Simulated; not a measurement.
**A series of single points on TiAu**

System: TiAu (P-6m2, 2 atoms in the cell).
Method: Kohn-Sham DFT of a periodic cell, PBE, built-in PAW, no spin polarisation.

The 6 runs differ only in the geometry, by an even scaling of the cell at fixed fractional positions. The structure derives from a Materials Project entry.

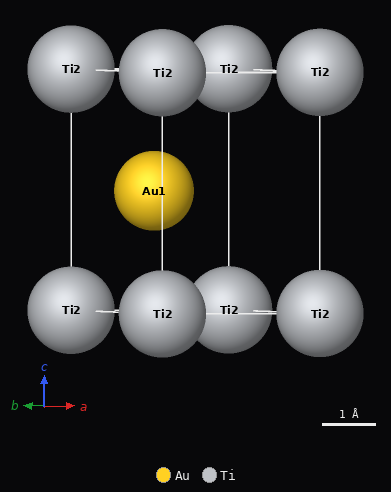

Figure 1. The structure of run 4 (spheres-only view of the cell of the calculation, seen at an oblique angle; atoms are numbered from 1 in the order of the input).

## Input of run 4
```yaml
crystal:
  lattice:
    - [3.0062544901, 0.0, 0.0]
    - [-1.503127245, 2.6034927586, 0.0]
    - [0.0, 0.0, 4.5841779385]
  atoms:
    - { symbol: Au, position: [0.3333333333, 0.6666666667, 0.5] }
    - { symbol: Ti, position: [0.0, 0.0, 0.0] }
hamiltonian:
  xc: pbe
  pseudopotentials: { kind: paw }
kpoints:
  mp_grid: { grid: [10, 10, 6] }
scf:
  occupations: { method: fermi_dirac, width: 0.05 }
output:
  forces: true
  stress: true
  eigenvalues: true
```

Command:
```bash
dft run input.yaml --threads 2 --pin off --max-ram 5120MiB --backend cpu --events-out ev --progress --plain --runs-dir out
```

Run 5 differs from it as follows:
```diff
-    - [3.0062544901, 0.0, 0.0]
-    - [-1.503127245, 2.6034927586, 0.0]
-    - [0.0, 0.0, 4.5841779385]
+    - [3.0257761701, 0.0, 0.0]
+    - [-1.5128880851, 2.6203990295, 0.0]
+    - [0.0, 0.0, 4.6139461619]
```

## Results, with one run withheld

| run | volume per atom (Å³) | free energy per atom, from the lowest run given (meV) | pressure (GPa) |
| --- | --- | --- | --- |
| 1 | 16.533 | 20.27 | 7.83 |
| 2 | 16.884 | 6.84 | 4.48 |
| 3 | 17.588 | 0.00 | −1.14 |
| 4 | 17.940 | 5.12 | −3.48 |
| 5 | 18.291 | ? | ? |
| 6 | 18.643 | 29.35 | −7.40 |

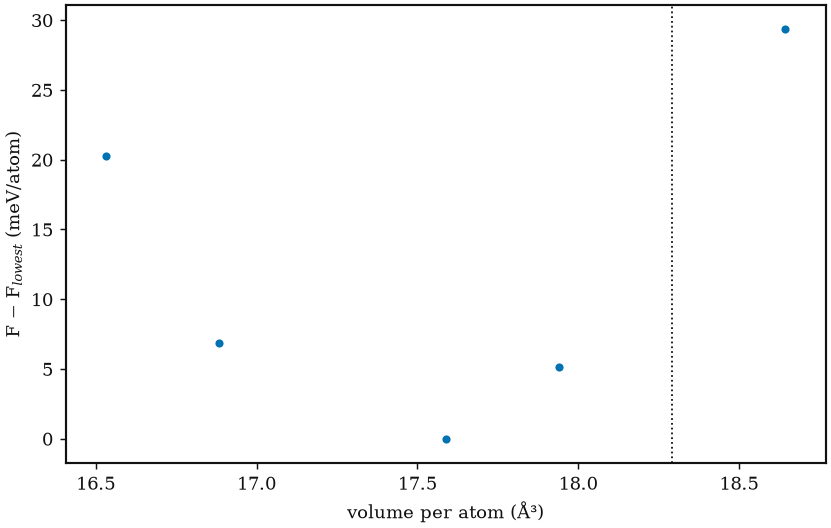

Figure 2. Free energy per atom of the runs given; the dotted line marks run 5.

Estimate the energy of run 5 from the others.

A cubic polynomial in V^(−2/3) (the Birch–Murnaghan form), fitted to the 5 runs given, misses them by at most 0.01 meV per atom. With x = V^(−2/3) − 0.14841 Å⁻², it reads F = −0.48891 − 486.52 x + 7.1669e+05 x² + 2.3122e+06 x³ (meV per atom). At run 5 it gives 15.08 meV per atom, and the run itself gives 15.08. The slope of the fit gives a pressure −dF/dV of −5.56 GPa there, and the run prints −5.56 GPa. The fit has its minimum at 17.431 Å³ per atom, where V d²F/dV² gives 130 GPa. Cell shape and fractional positions are held, so this is the stiffness under even scaling; the relaxed bulk modulus wasn't computed.

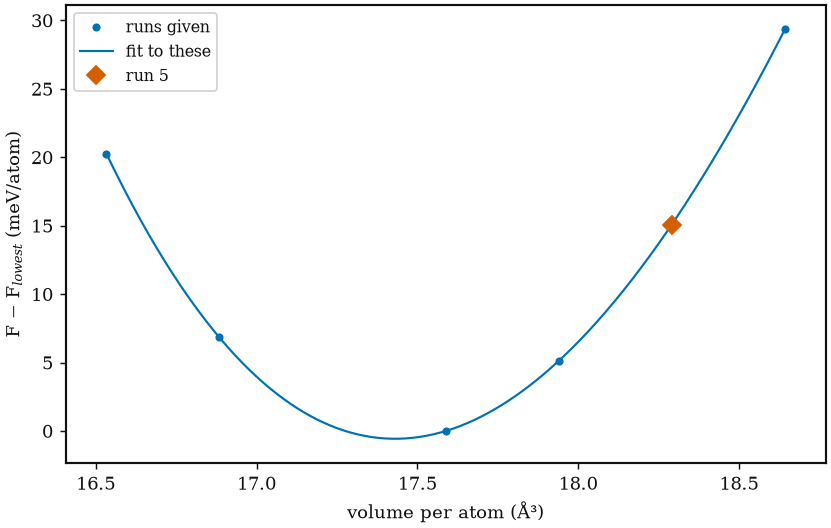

Figure 3. The fit and the withheld run.

## Output, shortened to warnings, some set-up lines, iterations and results (run 5)
```
Basis set: ecut = 420 eV, 711 PW (Γ), exchange–correlation on 48×48×64 points (8 copies of the dense FFT grid, shifted against one another)
Symmetry: 12 space group operations
k-points: 56 of 600 (time reversal used)
Initial density: superposition of atomic densities (neutral atoms: chi_scale 0, normalization atom), corrected by the library's trained network
[...]
SCF iter   1: F=—  HF=-15649.286778 eV  |F-HF|=—  |Δ(HF+E_count)|=         —  Δρ=7.18e-3  dr2=1.80e-2  ethr=1.77e-3  ⟨swp⟩=4.2  Hψ=4281  notcnv=0
SCF iter   2: F=—  HF=-15649.287706 eV  |F-HF|=—  |Δ(HF+E_count)|=   9.28e-4  Δρ=4.81e-3  dr2=1.27e-2  ethr=5.81e-5  ⟨swp⟩=1.0  Hψ=1569  notcnv=0
SCF iter   3: F=—  HF=-15649.286615 eV  |F-HF|=—  |Δ(HF+E_count)|=   1.09e-3  Δρ=6.15e-4  dr2=1.11e-4  ethr=4.10e-5  ⟨swp⟩=1.9  Hψ=1287  notcnv=0
SCF iter   4: F=—  HF=-15649.286616 eV  |F-HF|=—  |Δ(HF+E_count)|=   4.25e-7  Δρ=1.23e-4  dr2=3.16e-6  ethr=3.57e-7  ⟨swp⟩=2.1  Hψ=1597  notcnv=0
SCF iter   5: F=—  HF=-15649.286596 eV  |F-HF|=—  |Δ(HF+E_count)|=   1.95e-5  Δρ=2.95e-5  dr2=1.77e-7  ethr=1.02e-8  ⟨swp⟩=2.1  Hψ=1574  notcnv=0
SCF iter   6: F=-15649.286596 eV  HF=-15649.286596 eV  |F-HF|=2.13e-10  |Δ(HF+E_count)|=   5.37e-8  Δρ=3.28e-6  dr2=3.01e-9  ethr=3.23e-10  ⟨swp⟩=5.1  Hψ=4473  notcnv=0
SCF 1 converged in 6 iterations: F = -15649.286596 eV  dr2 = 3.01e-9
SCF converged after 6 iterations
Free energy (F): -15649.286596 eV
Harris-Foulkes:  -15649.286596 eV  (|F-HF|=2.13e-10)
Internal energy: -15649.257905 eV  (E = F + TS)
E sigma→0 (E₀):  -15649.272251 eV
Entropy (-TS):   -0.028691 eV (-14.346 meV/atom)
Fermi energy:    15.942441 eV
--- Per-component energies (eV) ---
  E_band       = -431.571952
  E_kinetic    = 873.911126
  E_local      = -2846.841071  (includes V_loc(G=0)·N_el)
  E_nonlocal   = 80.329085
  E_hartree    = 1194.178351
  E_xc         = -325.171833
  E_vxc        = -396.750269  (∫ρ·V_xc dr)
  E_paw        = -10752.880990  (= ΣΔE_a)
  E_vpaw       = -530.580451  (= ΣTr[D̂ρ^β])
  E_aug_tail   = 0.001553  (compensation charges beyond the density's cutoff)
  E_ewald      = -3872.784125
  E_smearing   = -0.028691  (= −TS)
  E_closure    = 0.000000  (closes the sum)
  Σ components = -15649.286596   (vs F -15649.286596, Δ=0.00e0)
--- Forces (eV/Å), atoms counted from 1 ---
  atom   1  Au     0.00000000    -0.00000000     0.00000000
  atom   2  Ti    -0.00000000    -0.00000000     0.00000000
  max |Σ_I F_I| component: 1.48e-16 eV/Å
--- Stress (GPa, compression-positive) ---
       -4.943356      -0.000000       0.000000
        0.000000      -4.943356       0.000000
        0.000000       0.000000      -6.779876
  P = ⅓ Tr σ = -5.5555 GPa (-55.555 kbar)
```

Notes: Spin–orbit coupling is left out, which matters for Au.

Time and hardware: 6 timed runs behind this (PBE single point; inputs of 2 atoms) needed 0.81 to 0.92 s of wall time each (median 0.86 s), on 2 threads of Intel Xeon 6975P-C (Granite Rapids). The hosts were shared, and the program was a development build.
